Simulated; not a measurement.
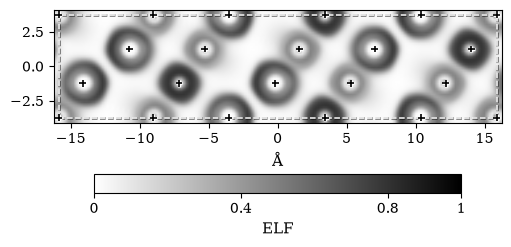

The ELF on a plane through atoms (crosses mark nuclei in the plane).

Computed with an electronic-structure code, Kohn-Sham DFT of a periodic cell, PBEsol, built-in PAW.

Candidates:
A. Bi2Te2Se, a = 4.32 Å, b = 4.32 Å, c = 31.76 Å, α = 90.00°, β = 90.00°, γ = 120.00°. Space group R-3m; a structure from a database of computed crystals, not necessarily the ambient phase.
B. Sn, a = 4.39 Å, b = 4.39 Å, c = 6.47 Å, α = 90.00°, β = 90.00°, γ = 90.00°. Space group I4₁/amd; computed pressure about 6 GPa in this cell.
C. TiSe, a = 4.18 Å, b = 4.18 Å, c = 5.98 Å, α = 90.00°, β = 90.00°, γ = 90.00°. Space group P4/nmm; a structure from a database of computed crystals, not necessarily the ambient phase; not relaxed (largest force 0.3 eV/Å); computed pressure about −3 GPa in this cell.

Question: Which system is this?

Answer: Candidate A: Bi2Te2Se on the (110) plane of the conventional cell, which holds Bi, Te and Se. Bi–Te (3.05 Å): the ELF peaks at about 0.65 in the valence shell of Te, 1.3 Å from its nucleus, and drops to about 0.35 between the two atoms. Bi–Se (3.11 Å): the ELF is about 0.30 at the midpoint.

Cost: 3 timed runs behind this (PBEsol single point; inputs of 2 to 5 atoms) needed 1.5 to 20 s of wall time each, on 1 to 2 threads of Arm Neoverse V1 or Intel Xeon at 2.3 GHz. The hosts were shared, so the times are rough. The program was a development build.
